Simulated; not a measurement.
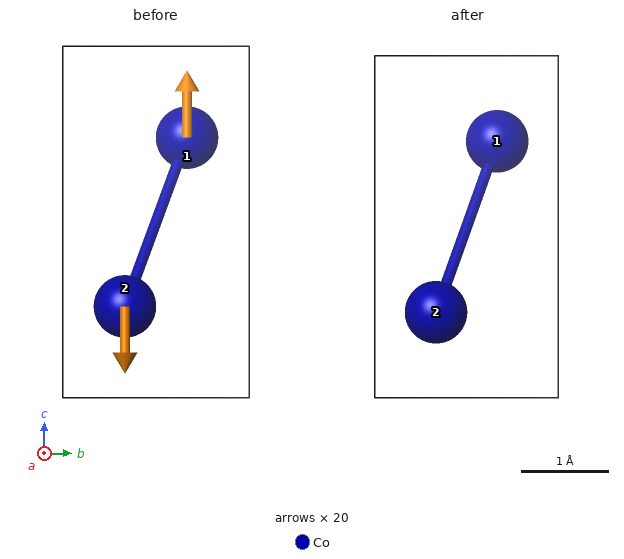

The structure of a crystal of Co (set up in P-3m1) before (left) and after (right) a relaxation, at one scale. The orange arrows give the displacements (the part carried along by the change of the cell is left out), magnified 20 times.

A ball-and-stick model of the cell of the calculation, seen along the a axis.

The run lets cell and atoms move.

These are results of Kohn-Sham DFT of a periodic cell, PBEsol, built-in PAW, not measurements.

Input file:
```yaml
crystal:
  lattice:
    - [2.4873648738, 0.0, 0.0]
    - [-1.2436824369, 2.1541211692, 0.0]
    - [0.0, 0.0, 4.0632895034]
  atoms:
    - { symbol: Co, position: [0.3333333333, 0.6666666667, 0.740139], spin: 2.0 }
    - { symbol: Co, position: [0.6666666667, 0.3333333333, 0.259861], spin: 2.0 }
hamiltonian:
  xc: pbesol
  pseudopotentials: { kind: paw }
magnetization:
  spin_polarized: true
kpoints:
  mp_grid: { grid: [12, 12, 7] }
scf:
  occupations: { method: fermi_dirac, width: 0.05 }
output:
  forces: true
  stress: true
  eigenvalues: true
relax:
  f_tol: 0.01
  max_steps: 40
  cell: { stress_tol: 0.05, p_target: 2.0 }
```

Launched with:
```bash
dft run input.yaml --threads 2 --pin off --max-ram 5632MiB --backend cpu --events-out ev --progress --plain --runs-dir out
```

> Describe what moved and what it gained.

Over 5 accepted moves (7 points after the start) the energy falls by 26.3 meV per atom. With the target pressure of 2 GPa, the enthalpy E + pV changes by −33.9 meV per atom. The largest force component goes from 0.44 to under 0.0001 eV/Å. The pressure goes from −9.33 to 2.00 GPa. The SCF was repeated twice at an unchanged geometry on a basis and grid sized afresh for the cell, which shifted the energy by 0.6 meV per atom at most. The largest moves relative to the cell, 0.039 Å, are those of Co1 and Co2. Co1 goes along +c. Cell: a = b 2.487 → 2.450 Å (−1.5 %), c 4.063 → 3.954 Å (−2.7 %). Volume −5.6 %. Among the contacts that change: Co1–Co2 2.554 → 2.431 Å, Co1–Co1 2.487 → 2.450 Å, Co1–Co2 (another image) 2.423 → 2.431 Å. The space group (tolerance 0.01 Å) goes from P-3m1 (No. 164) to P6_3/mmc (No. 194).

Time and hardware: the PBEsol cell relaxation behind this (2 atoms in its input) took 37 s of wall time on 2 threads of Arm Neoverse V1, with a peak memory of 0.38 GiB. The host was shared, so the time is rough. The program was a development build.
